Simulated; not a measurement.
System: substitution (removed Al, added As) in AlAs.

Starting cell:
```
CELL_PARAMETERS angstrom
4.04170 0.00000 0.00000
-2.02080 3.50020 0.00000
0.00000 0.00000 6.64120
ATOMIC_POSITIONS crystal
Al 0.33333 0.66667 0.00070
Al 0.66667 0.33333 0.50070
As 0.33333 0.66667 0.37530
As 0.66667 0.33333 0.87530
```

How it was computed, with an electronic-structure code: charge states of a point defect in a periodic supercell, each relaxed, energies over the elements' standard states with the Fermi level at the host's valence band top, point-charge and potential alignment terms added, no band filling term, levels over that top; plane waves with PAW datasets; energies extrapolated to zero smearing. Level: PBE, allowed.

host atoms in supercell 36; wave cutoff 420 eV; k mesh 2×2×2; occupations Gaussian; smearing width 0.01 eV; k shift (0.5, 0.5, 0.5) (mesh steps); start displacement 0.05 Å; defect kind substitution; removed element Al; added element As; defect place (0.3333, 0.6667, 0.0007) (fraction of the host cell vector); host gap 1.695 eV; static dielectric xx yy zz (11.25, 11.25, 12.03).

Describe the result: the formation energy of each charge state against the Fermi level.

The stable charge changes at 0.49 eV (+1/0) above the valence band top. Of the charges run, the lowest is +1 at the valence band top, 0 at mid-gap and 0 at the conduction band bottom, 1.70 eV higher. With the Fermi level at mid-gap the formation energy is 2.1 eV against the elements' standard states.

```
charge  formation energy with the Fermi level at the valence band top (eV)
    +2                                                                1.66
    +1                                                                1.60
     0                                                                2.09
```

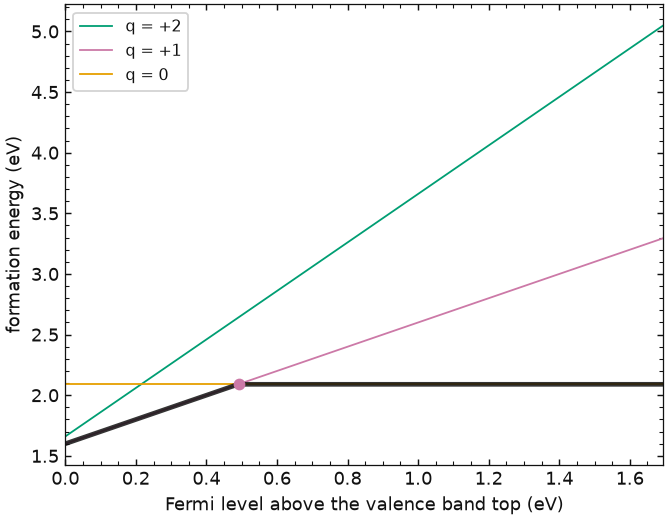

The thick line follows the lowest charge state; the axis spans the host's computed gap.

Limits of the calculation: a crossing between the sampled k points may be missed; charged cell in a neutralising background; coarse k mesh; fractional moment from partly filled bands; narrow smearing for a metal; random start near the defect, other minima possible; small supercell.

Wall-clock times with 36 atoms in the input: PBE single point, 5.8 s on 4 threads of Intel Xeon 6975P-C (Granite Rapids); PBE relaxation (3 runs), 1.9 to 6.1 min each on 4 threads of Arm Neoverse V2. Launch command: `dft run input.yaml --threads 4 --pin off --max-ram 10240MiB --backend cpu --events-out ev --progress --plain --runs-dir out`. Each time covers all that its run computed. The machines were shared, so the times are rough. The program was a development build.
